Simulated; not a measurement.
Given this structure:

```cif
data_structure
_symmetry_space_group_name_H-M 'I 4/m m m'
_symmetry_Int_Tables_number 139
_cell_length_a 8.5744
_cell_length_b 8.5744
_cell_length_c 3.7369
_cell_angle_alpha 90.000
_cell_angle_beta 90.000
_cell_angle_gamma 90.000
_cell_volume 274.74
loop_
_atom_site_label
_atom_site_type_symbol
_atom_site_symmetry_multiplicity
_atom_site_Wyckoff_symbol
_atom_site_fract_x
_atom_site_fract_y
_atom_site_fract_z
_atom_site_occupancy
Ti1 Ti 8 i 0.50000 0.79308 0.50000 1
O1 O 8 j 0.65056 0.00000 0.50000 1
O2 O 8 h 0.33837 0.66163 0.50000 1
```

**What crystal do these data define?**

The material is TiO2. The space group is I4/mmm (No. 139); the lattice is body-centred tetragonal. One cell contains 8 Ti, 16 O, 24 atoms in all. Each Ti atom is coordinated by six O at 1.79 to 2.19 Å. O takes two kinds of site: 8j with four Ti at 1.93 to 2.19 Å; 8h with two Ti at 1.79 Å. Some metal-metal contacts may not be counted. The bonds build a three-dimensional framework.

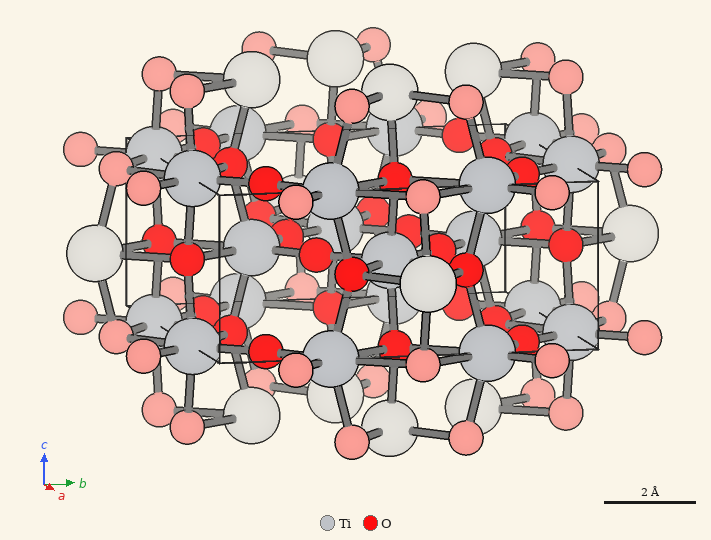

The crystal in a ball-and-stick representation, seen slightly off an axis. The frame is the conventional unit cell; atoms at its boundary are shown with their periodic copies. Neighbours across the faces are drawn wherever a bond reaches them, in fainter colours. Colours: titanium light grey, oxygen red.

The cell started as a structure listed in the Materials Project. A relaxation with DFT LDA, scalar-relativistic, plane waves, PAW gave the geometry drawn.

A run of the LDA cell relaxation behind this (12 atoms in its input) took 4.7 min (wall time) on 2 threads of Arm Neoverse V1, with a peak memory of 0.77 GiB. Command: `dft run input.yaml --threads 2 --pin off --max-ram 5120MiB --backend cpu --events-out ev --progress --plain --runs-dir out`. The host was shared, and the program was a development build.
